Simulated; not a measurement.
**Energy of CuAgO₂ along an even scaling of the cell**

System: CuAgO₂ (C2/m, 4 atoms in the cell).
Method: Kohn-Sham DFT of a periodic cell, PBE, built-in PAW, no spin polarisation.

The 6 runs differ only in the geometry, by an even scaling of the cell at fixed fractional positions. The structure derives from a Materials Project entry.

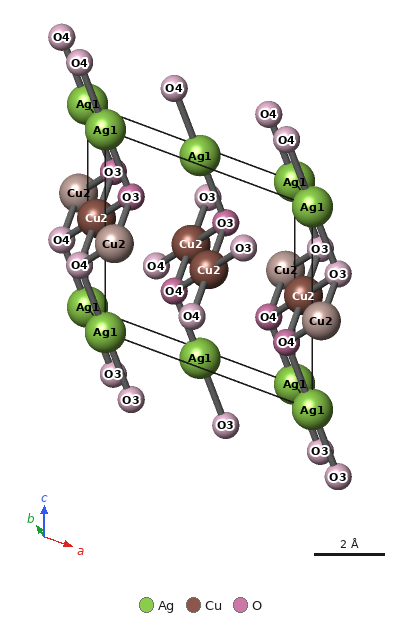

Figure 1. The structure of run 4 (ball-and-stick view of the cell 2 times as large as that of the calculation, set on its symmetry axes, seen slightly off an axis; neighbours outside the cell are drawn fainter; atoms are numbered from 1 in the order of the input).

**Input of run 4**
```yaml
crystal:
  lattice:
    - [3.3074793626, -1.4248422335, 0.0]
    - [3.3074793626, 1.4248422335, 0.0]
    - [-2.3894605906, 0.0, 5.5760526188]
  atoms:
    - { symbol: Ag, position: [0.0, 0.0, 0.0] }
    - { symbol: Cu, position: [0.5, 0.5, 0.5] }
    - { symbol: O, position: [0.124551, 0.124551, 0.716228] }
    - { symbol: O, position: [0.875449, 0.875449, 0.283772] }
hamiltonian:
  xc: pbe
  pseudopotentials: { kind: paw }
kpoints:
  mp_grid: { grid: [10, 10, 5] }
scf:
  occupations: { method: fermi_dirac, width: 0.05 }
output:
  forces: true
  stress: true
  eigenvalues: true
```

Command:
```bash
dft run input.yaml --threads 2 --pin off --max-ram 5120MiB --backend cpu --events-out ev --progress --plain --runs-dir out
```

Run 2 differs from it as follows:
```diff
-    - [3.3074793626, -1.4248422335, 0.0]
-    - [3.3074793626, 1.4248422335, 0.0]
-    - [-2.3894605906, 0.0, 5.5760526188]
+    - [3.2636665302, -1.4059679285, 0.0]
+    - [3.2636665302, 1.4059679285, 0.0]
+    - [-2.357808379, 0.0, 5.5021889201]
```

**Results, with one run withheld**

```csv
run,volume per atom (Å³),"free energy per atom, from the lowest run given (meV)",pressure (GPa)
1,12.108,18.38,8.53
2,12.624,?,?
3,12.881,0.00,−0.39
4,13.139,2.53,−2.72
5,13.397,8.61,−4.79
6,13.654,17.82,−6.63
```

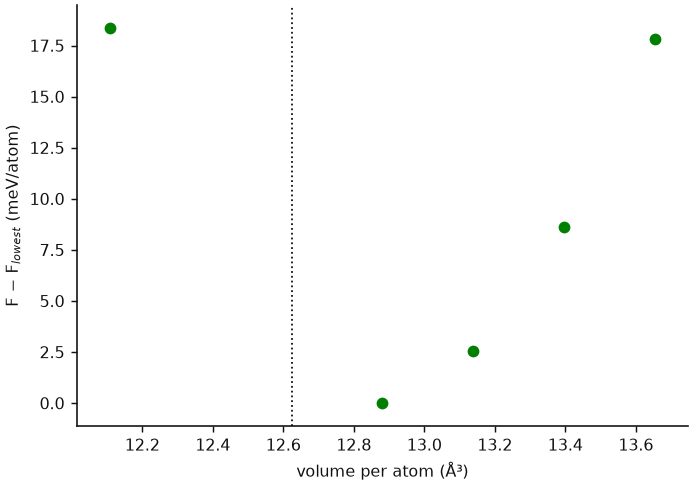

Figure 2. Free energy per atom of the runs given; the dotted line marks run 2.

Fit the runs given and predict run 2.

A cubic polynomial in V^(−2/3) (the Birch–Murnaghan form), fitted to the 5 runs given, misses them by under 0.01 meV per atom. With x = V^(−2/3) − 0.18071 Å⁻², it reads F = 0.86893 − 1111.6 x + 3.3681e+05 x² + 7.4563e+05 x³ (meV per atom). At run 2 it gives 1.46 meV per atom, and the run itself gives 1.46. The slope of the fit gives a pressure −dF/dV of 2.24 GPa there, and the run prints 2.24 GPa. The fit has its minimum at 12.842 Å³ per atom, where V d²F/dV² gives 126 GPa. Cell shape and fractional positions are held, so this is the stiffness under even scaling; the relaxed bulk modulus wasn't computed and can be far lower in a crystal of layers, chains or molecules like this one.

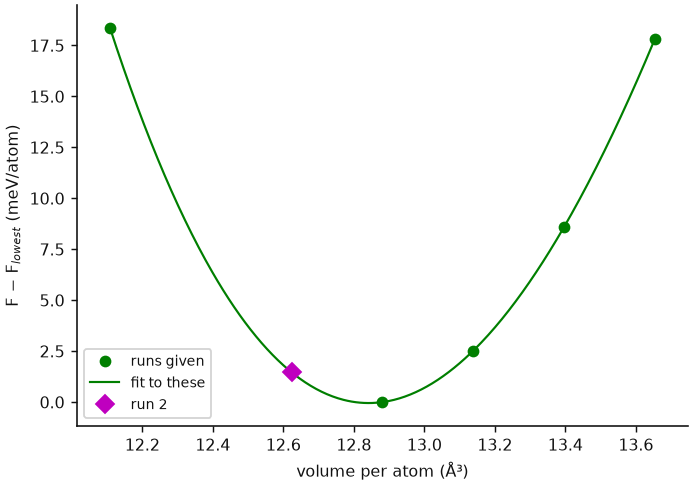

Figure 3. The fit and the withheld run.

**Output, shortened to warnings, some set-up lines, iterations and results (run 2)**
```
Basis set: ecut = 420 eV, 977 PW (Γ), exchange–correlation on 48×48×90 points (8 copies of the dense FFT grid, shifted against one another)
Symmetry: 4 space group operations
k-points: 141 of 500
Initial density: superposition of atomic densities (neutral atoms: chi_scale 0, normalization atom), corrected by the library's trained network
[...]
SCF iter   1: F=—  HF=-15347.037415 eV  |F-HF|=—  |Δ(HF+E_count)|=         —  Δρ=1.17e-2  dr2=6.79e-2  ethr=1.77e-3  ⟨swp⟩=5.8  Hψ=15957  notcnv=0
SCF iter   2: F=—  HF=-15347.030711 eV  |F-HF|=—  |Δ(HF+E_count)|=   6.70e-3  Δρ=4.92e-3  dr2=8.63e-3  ethr=1.36e-4  ⟨swp⟩=2.4  Hψ=7531  notcnv=0
SCF iter   3: F=—  HF=-15347.029973 eV  |F-HF|=—  |Δ(HF+E_count)|=   7.38e-4  Δρ=1.97e-3  dr2=1.75e-3  ethr=1.73e-5  ⟨swp⟩=2.1  Hψ=6891  notcnv=0
SCF iter   4: F=—  HF=-15347.029811 eV  |F-HF|=—  |Δ(HF+E_count)|=   1.62e-4  Δρ=3.20e-4  dr2=8.75e-5  ethr=3.50e-6  ⟨swp⟩=1.3  Hψ=4298  notcnv=0
SCF iter   5: F=—  HF=-15347.029797 eV  |F-HF|=—  |Δ(HF+E_count)|=   1.36e-5  Δρ=3.35e-4  dr2=4.09e-5  ethr=1.75e-7  ⟨swp⟩=2.0  Hψ=6872  notcnv=0
SCF iter   6: F=—  HF=-15347.029792 eV  |F-HF|=—  |Δ(HF+E_count)|=   5.13e-6  Δρ=5.45e-5  dr2=1.10e-6  ethr=8.19e-8  ⟨swp⟩=2.0  Hψ=5374  notcnv=0
SCF iter   7: F=-15347.029792 eV  HF=-15347.029792 eV  |F-HF|=5.94e-8  |Δ(HF+E_count)|=   2.26e-8  Δρ=1.40e-5  dr2=6.14e-8  ethr=2.00e-10  ⟨swp⟩=3.0  Hψ=15533  notcnv=0
SCF 1 converged in 7 iterations: F = -15347.029792 eV  dr2 = 6.14e-8
SCF converged after 7 iterations
Free energy (F): -15347.029792 eV
Harris-Foulkes:  -15347.029792 eV  (|F-HF|=5.94e-8)
Internal energy: -15347.017520 eV  (E = F + TS)
E sigma→0 (E₀):  -15347.023656 eV
Entropy (-TS):   -0.012272 eV (-3.068 meV/atom)
Fermi energy:    10.682846 eV
--- Per-component energies (eV) ---
  E_band       = -796.110611
  E_kinetic    = 1169.661137
  E_local      = -8183.094546  (includes V_loc(G=0)·N_el)
  E_nonlocal   = 560.668527
  E_hartree    = 3554.841392
  E_xc         = -419.169220
  E_vxc        = -534.938330  (∫ρ·V_xc dr)
  E_paw        = -5872.229330  (= ΣΔE_a)
  E_vpaw       = -918.121986  (= ΣTr[D̂ρ^β])
  E_aug_tail   = 0.005191  (compensation charges beyond the density's cutoff)
  E_ewald      = -6157.700670
  E_smearing   = -0.012272  (= −TS)
  E_closure    = -0.000000  (closes the sum)
  Σ components = -15347.029792   (vs F -15347.029792, Δ=0.00e0)
--- Forces (eV/Å), atoms counted from 1 ---
  atom   1  Ag     0.00000000     0.00000000    -0.00000000
  atom   2  Cu     0.00000000     0.00000000     0.00000000
  atom   3  O      0.00671541    -0.00000000     0.16157244
  atom   4  O     -0.00671541     0.00000000    -0.16157244
  max |Σ_I F_I| component: 2.78e-17 eV/Å
--- Stress (GPa, compression-positive) ---
        1.434501       0.000000       0.738984
        0.000000       2.825154       0.000000
        0.739003       0.000000       2.470508
  P = ⅓ Tr σ = 2.2434 GPa (22.434 kbar)
```

Notes: The run has no spin polarisation, so a magnetic state may lie lower.

Cost: 6 timed runs behind this (PBE single point; inputs of 4 atoms) needed 5.1 to 5.6 s of wall time each (median 5.4 s), on 2 threads of Arm Neoverse V1. The hosts were shared, and the program was a development build.
